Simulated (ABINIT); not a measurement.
Elastic calculation of C (part 1 of 3)

C (2 atoms in the cell), computed with Kohn-Sham DFT of a periodic cell, PBE, PseudoDojo NC SR PBE v0.4.1 standard, no spin polarisation (ABINIT 10.8.3).

The structure derives from an entry of the Crystallography Open Database.

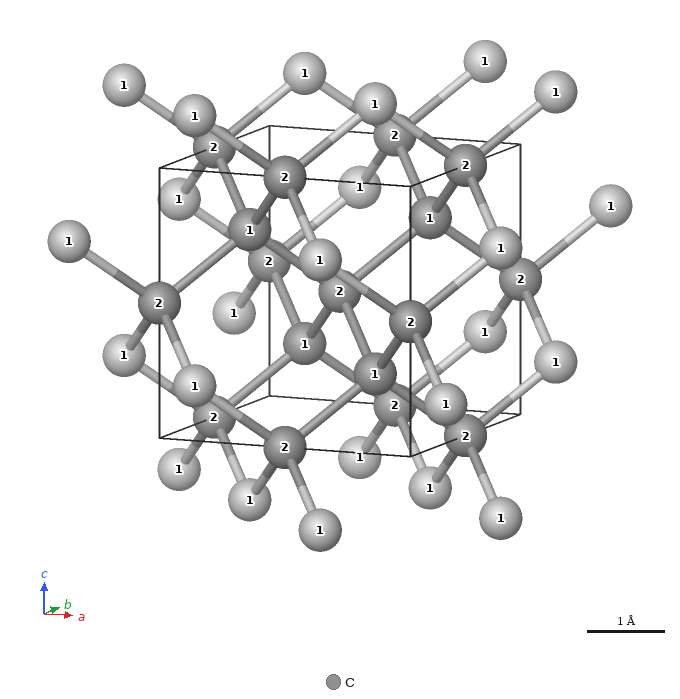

Fig. 1: The input geometry (ball-and-stick view of the cell 4 times as large as that of the calculation, set on its symmetry axes, seen slightly off an axis; neighbours outside the cell are drawn fainter; atoms are numbered from 1 in the order of the input). An atom can appear more than once, as a periodic image. Near neighbours in the periodic cell (some may lie outside the picture): C has 4 C at 1.55 Å.

## The input
```
# Datasets
ndtset 3

# Pseudopotentials
pp_dirpath "./"
pseudos "C.upf"

# Structure
acell 3*1.0
rprim
     0.0000000000     3.3756032255     3.3756032255
     3.3756032255     0.0000000000     3.3756032255
     3.3756032255     3.3756032255     0.0000000000
ntypat 1
znucl 6
natom 2
typat 1 1
chkprim 0
chksymtnons 0
tolsym 1.0e-6
xred
            3/4            3/4            3/4
            1/2            1/2            1/2

# Plane-wave basis
ecut 41.0
ecutsm 0.5

# k points
ngkpt 6 6 6
nshiftk 4
shiftk
     0.5000000000     0.5000000000     0.5000000000
     0.5000000000     0.0000000000     0.0000000000
     0.0000000000     0.5000000000     0.0000000000
     0.0000000000     0.0000000000     0.5000000000

# Exchange and correlation
ixc 11

# Bands and occupations
nband 4
occopt 1

# SCF cycle
nstep 80
diemac 6.0

# Output
prteig 0
prtebands 0
prtwf 0
prtden 0
prtpot 0

# Dataset 1: ground state
kptopt1 1
tolvrs1 1.0e-15
prtwf1 1

# Dataset 2: derivatives of the wave functions by k
iscf2 -3
rfelfd2 2
rfdir2 1 1 1
getwfk2 1
kptopt2 2
nqpt2 1
qpt2 0.0 0.0 0.0
tolwfr2 1.0e-18
prtwf2 1

# Dataset 3: response at q = 0 to electric field, atomic displacements, strain
rfelfd3 3
rfphon3 1
rfstrs3 3
rfatpol3 1 2
rfdir3 1 1 1
getwfk3 1
getddk3 2
kptopt3 2
nqpt3 1
qpt3 0.0 0.0 0.0
tolvrs3 1.0e-8
```

## File mrgddb.in
```
merged_DDB
C
2
runo_DS1_DDB
runo_DS3_DDB
```

## File anaddb.abi
```
ddb_filepath "merged_DDB"
output_file "anaddb.abo"
outdata_prefix "ana"
asr 2
chneut 1
dipdip 1
dieflag 3
enunit 0
elaflag 5
instrflag 1
piezoflag 3
eivec 1
nph1l 1
qph1l 0.0 0.0 0.0 1.0
nph2l 3
qph2l
  1.0 0.0 0.0 0.0
  0.0 1.0 0.0 0.0
  0.0 0.0 1.0 0.0
```

Run as:
```bash
abinit run.abi > log 2>&1
mrgddb < mrgddb.in > mrgddb.log 2>&1
anaddb anaddb.abi > anaddb.log 2>&1
```

## Output
```
.Version 10.8.3 of ABINIT
 DATASET    1 : space group Fd -3 m (#227); Bravais cF (face-center cubic)
================================================================================
 Values of the parameters that define the memory need for DATASET  1.
     intxc =       0    ionmov =       0      iscf =       7    lmnmax =       4
     lnmax =       4     mgfft =      30  mpssoang =       2    mqgrid =    3001
     natom =       2  nloc_mem =       1    nspden =       1   nspinor =       1
    nsppol =       1      nsym =      48    n1xccc =    2501    ntypat =       1
    occopt =       1   xclevel =       2
       mpw =         975          nfft =       27000          nkpt =          28
================================================================================
================================================================================

 DATASET    2 : space group Fd -3 m (#227); Bravais cF (face-center cubic)
================================================================================
 Values of the parameters that define the memory need for DATASET  2 (RF).
     intxc =       0      iscf =      -3    lmnmax =       4     lnmax =       4
     mgfft =      30  mpssoang =       2    mqgrid =    3001     natom =       2
  nloc_mem =       1    nspden =       1   nspinor =       1    nsppol =       1
      nsym =      48    n1xccc =    2501    ntypat =       1    occopt =       1
   xclevel =       2
      nfft =       27000          nkpt =         432
================================================================================
================================================================================

 DATASET    3 : space group Fd -3 m (#227); Bravais cF (face-center cubic)
================================================================================
 Values of the parameters that define the memory need for DATASET  3 (RF).
     intxc =       0      iscf =       7    lmnmax =       4     lnmax =       4
     mgfft =      30  mpssoang =       2    mqgrid =    3001     natom =       2
  nloc_mem =       1    nspden =       1   nspinor =       1    nsppol =       1
      nsym =      48    n1xccc =    2501    ntypat =       1    occopt =       1
   xclevel =       2
      nfft =       27000          nkpt =         432
================================================================================
================================================================================

--------------------------------------------------------------------------------
------------- Echo of variables that govern the present computation ------------
--------------------------------------------------------------------------------
 -outvars: echo values of preprocessed input variables --------
            acell      1.0000000000E+00  1.0000000000E+00  1.0000000000E+00 Bohr
              amu      1.20110000E+01
          chkprim           0
      chksymtnons           0
           diemac      6.00000000E+00
             ecut      4.10000000E+01 Hartree
           ecutsm      5.00000000E-01 Hartree
           getddk1          0
           getddk2          0
           getddk3          2
           getwfk1          0
           getwfk2          1
           getwfk3          1
             iscf1          7
             iscf2         -3
             iscf3          7
              ixc          11
           jdtset        1    2    3
                       outvar_i_n : Printing only first  50 k-points.
           kptopt1          1
           kptopt2          2
           kptopt3          2
         kptrlatt        6   -6    6     -6    6    6     -6   -6    6
          kptrlen      4.05072387E+01
            natom           2
            nband1          4
            nband2          4
            nband3          4
           ndtset           3
            ngfft          30      30      30
             nkpt1         28
             nkpt2        432
             nkpt3        432
             nqpt1          0
             nqpt2          1
             nqpt3          1
            nstep          80
             nsym          48
           ntypat           1
        optdriver1          0
        optdriver2          1
        optdriver3          1
           prtden           0
        prtebands           0
           prteig           0
            prtwf1          1
            prtwf2          1
            prtwf3          0
           rfelfd1          0
           rfelfd2          2
           rfelfd3          3
           rfphon1          0
           rfphon2          0
           rfphon3          1
           rfstrs1          0
           rfstrs2          0
           rfstrs3          3
            rprim      0.0000000000E+00  3.3756032255E+00  3.3756032255E+00
                       3.3756032255E+00  0.0000000000E+00  3.3756032255E+00
                       3.3756032255E+00  3.3756032255E+00  0.0000000000E+00
           shiftk      5.00000000E-01  5.00000000E-01  5.00000000E-01
          spgroup         227
           tolsym      1.00000000E-06
           tolvrs1     1.00000000E-15
           tolvrs2     0.00000000E+00
           tolvrs3     1.00000000E-08
           tolwfr1     0.00000000E+00
           tolwfr2     1.00000000E-18
           tolwfr3     0.00000000E+00
            typat      1  1
                       outvars : Printing only first  50 k-points.
           xangst      2.6794384482E+00  2.6794384482E+00  2.6794384482E+00
                       1.7862922988E+00  1.7862922988E+00  1.7862922988E+00
            xcart      5.0634048382E+00  5.0634048382E+00  5.0634048382E+00
                       3.3756032255E+00  3.3756032255E+00  3.3756032255E+00
             xred      7.5000000000E-01  7.5000000000E-01  7.5000000000E-01
                       5.0000000000E-01  5.0000000000E-01  5.0000000000E-01
            znucl        6.00000

================================================================================

 chkinp: Checking input parameters for consistency, jdtset=   1.

 chkinp: Checking input parameters for consistency, jdtset=   2.

 chkinp: Checking input parameters for consistency, jdtset=   3.

================================================================================
== DATASET  1 ==================================================================

--- !DatasetInfo
iteration_state: {dtset: 1, }
dimensions: {natom: 2, nkpt: 28, mband: 4, nsppol: 1, nspinor: 1, nspden: 1, mpw: 975, }
cutoff_energies: {ecut:  41.0, pawecutdg:  -1.0, }
electrons: {nelect:   8.00000000E+00, charge:   0.00000000E+00, occopt:   1.00000000E+00, tsmear:   1.00000000E-02, }
meta: {optdriver: 0, ionmov: 0, optcell: 0, iscf: 7, paral_kgb: 0, }
...

 Exchange-correlation functional for the present dataset will be:
  GGA: Perdew-Burke-Ernzerhof functional - ixc=11
  J.P.Perdew, K.Burke, M.Ernzerhof, PRL 77, 3865 (1996)

 Real(R)+Recip(G) space primitive vectors, cartesian coordinates (Bohr,Bohr^-1):
 R(1)=  0.0000000  3.3756032  3.3756032  G(1)= -0.1481217  0.1481217  0.1481217
 R(2)=  3.3756032  0.0000000  3.3756032  G(2)=  0.1481217 -0.1481217  0.1481217
 R(3)=  3.3756032  3.3756032  0.0000000  G(3)=  0.1481217  0.1481217 -0.1481217
 Unit cell volume ucvol=  7.6927953E+01 bohr^3
 Angles (23,13,12)=  6.00000000E+01  6.00000000E+01  6.00000000E+01 degrees

 getcut: wavevector=  0.0000  0.0000  0.0000  ngfft=  30  30  30
         ecut(hartree)=     41.000   => boxcut(ratio)=   2.18263

--- Pseudopotential description ------------------------------------------------
- pspini: atom type   1  psp file is ./C.upf
   6.00000   4.00000  171031                  znucl, zion, pspdat
12 -101130 1 -1 1248                          pspcod,pspxc,lmax,lloc,mmax
     nproj     2     2

   6.90154688E+01                                ecore*ucvol(ha*bohr**3)
--------------------------------------------------------------------------------

================================================================================

--- !BeginCycle
iteration_state: {dtset: 1, }
solver: {iscf: 7, nstep: 80, nline: 4, wfoptalg: 0, }
tolerances: {tolvrs: 1.00E-15, }
...

     iter   Etot(hartree)      deltaE(h)  residm     vres2
 ETOT  1  -12.025203019488    -1.203E+01 1.427E-01 4.674E+01
 ETOT  2  -12.037600610243    -1.240E-02 3.163E-05 3.061E-01
 ETOT  3  -12.037638486075    -3.788E-05 1.593E-06 1.582E-03
 ETOT  4  -12.037638629061    -1.430E-07 2.504E-08 2.435E-05
 ETOT  5  -12.037638630455    -1.394E-09 3.149E-10 3.029E-08
 ETOT  6  -12.037638630461    -5.507E-12 1.072E-11 2.663E-10
 ETOT  7  -12.037638630461    -2.256E-13 2.286E-13 4.763E-13
 ETOT  8  -12.037638630461     8.704E-14 6.994E-15 6.642E-15
 ETOT  9  -12.037638630461     7.638E-14 6.073E-17 1.207E-17

 At SCF step    9       vres2   =  1.21E-17 < tolvrs=  1.00E-15 =>converged.

 Cartesian components of stress tensor (hartree/bohr^3)
  sigma(1 1)=  2.37188874E-08  sigma(3 2)=  0.00000000E+00
  sigma(2 2)=  2.37188874E-08  sigma(3 1)=  0.00000000E+00
  sigma(3 3)=  2.37188874E-08  sigma(2 1)=  0.00000000E+00

--- !ResultsGS
iteration_state: {dtset: 1, }
comment   : Summary of ground state results
lattice_vectors:
- [  0.0000000,   3.3756032,   3.3756032, ]
- [  3.3756032,   0.0000000,   3.3756032, ]
- [  3.3756032,   3.3756032,   0.0000000, ]
lattice_lengths: [   4.77382,    4.77382,    4.77382, ]
lattice_angles: [ 60.000,  60.000,  60.000, ] # degrees, (23, 13, 12)
lattice_volume:   7.6927953E+01
convergence: {deltae:  7.638E-14, res2:  1.207E-17, residm:  6.073E-17, diffor: null, }
etotal    :  -1.20376386E+01
entropy   :   0.00000000E+00
fermie    :   3.63744918E-01
cartesian_stress_tensor: # hartree/bohr^3
- [  2.37188874E-08,   0.00000000E+00,   0.00000000E+00, ]
- [  0.00000000E+00,   2.37188874E-08,   0.00000000E+00, ]
- [  0.00000000E+00,   0.00000000E+00,   2.37188874E-08, ]
pressure_GPa:  -6.9783E-04
xred      :
- [  7.5000E-01,   7.5000E-01,   7.5000E-01,  C]
- [  5.0000E-01,   5.0000E-01,   5.0000E-01,  C]
cartesian_forces: # hartree/bohr
- [  1.86955836E-30,  -6.23186121E-31,   1.86955836E-30, ]
- [ -1.86955836E-30,   6.23186121E-31,  -1.86955836E-30, ]
force_length_stats: {min:   2.71640533E-30, max:   2.71640533E-30, mean:   2.71640533E-30, }
...

 Integrated electronic density in atomic spheres:
 ------------------------------------------------
 Atom  Sphere_radius  Integrated_density
    1        2.00000          4.67152667
    2        2.00000          4.70943978
================================================================================

 ----iterations are completed or convergence reached----

 Mean square residual over all n,k,spin=   13.675E-19; max=  60.729E-18
 reduced coordinates (array xred) for    2 atoms
       0.750000000000      0.750000000000      0.750000000000
       0.500000000000      0.500000000000      0.500000000000
 rms dE/dt=  9.4077E-30; max dE/dt=  1.2622E-29; dE/dt below (all hartree)
    1      -0.000000000000     -0.000000000000      0.000000000000
    2       0.000000000000      0.000000000000      0.000000000000

 cartesian coordinates (angstrom) at end:
    1      2.67943844816013     2.67943844816013     2.67943844816013
    2      1.78629229877342     1.78629229877342     1.78629229877342

 cartesian forces (hartree/bohr) at end:
    1      0.00000000000000    -0.00000000000000     0.00000000000000
    2     -0.00000000000000     0.00000000000000    -0.00000000000000
 frms,max,avg= 1.5683173E-30 1.8695584E-30   0.000E+00  0.000E+00  0.000E+00 h/b

 cartesian forces (eV/Angstrom) at end:
    1      0.00000000000000    -0.00000000000000     0.00000000000000
    2     -0.00000000000000     0.00000000000000    -0.00000000000000
 frms,max,avg= 8.0646120E-29 9.6136556E-29   0.000E+00  0.000E+00  0.000E+00 e/A
 length scales=  1.000000000000  1.000000000000  1.000000000000 bohr
              =  0.529177210544  0.529177210544  0.529177210544 angstroms
 Fermi (or HOMO) energy (hartree) =   0.36374   Average Vxc (hartree)=  -0.49275
 Eigenvalues (hartree) for nkpt=  28  k points:
 kpt#   1, nband=  4, wtk=  0.02778, kpt= -0.0833 -0.1667  0.0000 (reduced coord)
  -0.38598    0.26950    0.31284    0.34086
 prteigrs : prtvol=0 or 1, do not print more k-points.

--- !EnergyTerms
iteration_state     : {dtset: 1, }
comment             : Components of total free energy in Hartree
kinetic             :  8.45841268560311E+00
hartree             :  9.68553274433547E-01
xc                  : -4.33593211720355E+00
Ewald energy        : -1.27664246874724E+01
psp_core            :  8.97144227007160E-01
local_psp           : -4.69489277883840E+00
non_local_psp       : -5.64499233990140E-01
total_energy        : -1.20376386304607E+01
total_energy_eV     : -3.27560834263008E+02
band_energy         :  3.71847108977901E-01
...

 Cartesian components of stress tensor (hartree/bohr^3)
  sigma(1 1)=  2.37188874E-08  sigma(3 2)=  0.00000000E+00
  sigma(2 2)=  2.37188874E-08  sigma(3 1)=  0.00000000E+00
  sigma(3 3)=  2.37188874E-08  sigma(2 1)=  0.00000000E+00
```
